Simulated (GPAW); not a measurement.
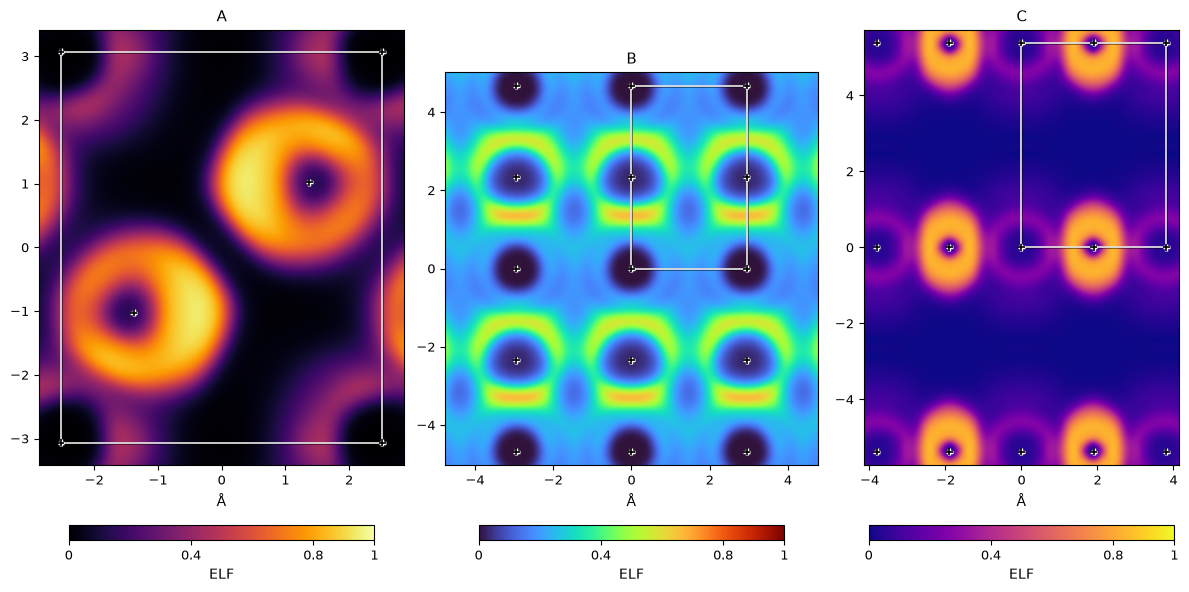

The electron localisation function of 3 systems, each on a plane through atoms (crosses mark nuclei in the plane).

Method: Kohn-Sham DFT of a periodic cell, PBEsol, PAW data sets made by gpaw-setup for the functional in GPAW 26.7.0.

System 1: PtS2, the (110) plane of the conventional cell. Space group P-3m1; not relaxed (largest force 1.0 eV/Å); computed pressure about 6 GPa in this cell.

System 2: SiNi, the (010) plane of the conventional cell. Space group Pmmn; a cell that goes back to a database of computed crystals (as listed there, or changed since), not necessarily the ambient phase; computed pressure about 2 GPa in this cell; spin-polarised.

```cif
data_structure
_symmetry_space_group_name_H-M 'P 1'
_symmetry_Int_Tables_number 1
_cell_length_a 2.9428
_cell_length_b 3.2803
_cell_length_c 4.6774
_cell_angle_alpha 90.000
_cell_angle_beta 90.000
_cell_angle_gamma 90.000
_cell_volume 45.15
loop_
_atom_site_label
_atom_site_type_symbol
_atom_site_fract_x
_atom_site_fract_y
_atom_site_fract_z
_atom_site_occupancy
Ni1 Ni 0.50000 0.50000 0.34250 1
Ni2 Ni 0.00000 0.00000 0.65750 1
Si1 Si 0.50000 0.50000 0.84314 1
Si2 Si 0.00000 0.00000 0.15686 1
```

System 3: WO3, the (101) plane of the conventional cell. Space group Pm-3m; a cell that goes back to a database of computed crystals (as listed there, or changed since), not necessarily the ambient phase.

```
W O
1.0
     3.80620    0.00000    0.00000
     0.00000    3.80620    0.00000
     0.00000    0.00000    3.80620
W O
1 3
Direct
  0.00000 0.00000 0.00000
  0.50000 0.00000 0.00000
  0.00000 0.50000 0.00000
  0.00000 0.00000 0.50000
```

### Which map belongs to which system?

Panel A is system 1, PtS2: the plane holds Pt and S. Pt–S (2.34 Å): the ELF peaks at about 0.85 in the valence shell of S, 0.8 Å from its nucleus, and is about 0.50 at the midpoint. Panel B is system 2, SiNi: the plane holds Ni and Si. Si–Ni (2.34 Å): the ELF peaks at about 0.55 in the valence shell of Si, 1.0 Å from its nucleus, and is about 0.45 at the midpoint. Panel C is system 3, WO3: the plane holds W and O. W–O (1.90 Å): the ELF peaks at about 0.85 in the valence shell of O, 0.5 Å from its nucleus, and is about 0.35 at the midpoint.

Time and hardware: 3 timed runs behind this (PBEsol single point; inputs of 3 to 4 atoms) needed 17 s to 9 min of wall time each, on one thread of various Intel Xeon processors. The hosts were shared with other jobs, which can slow a run.
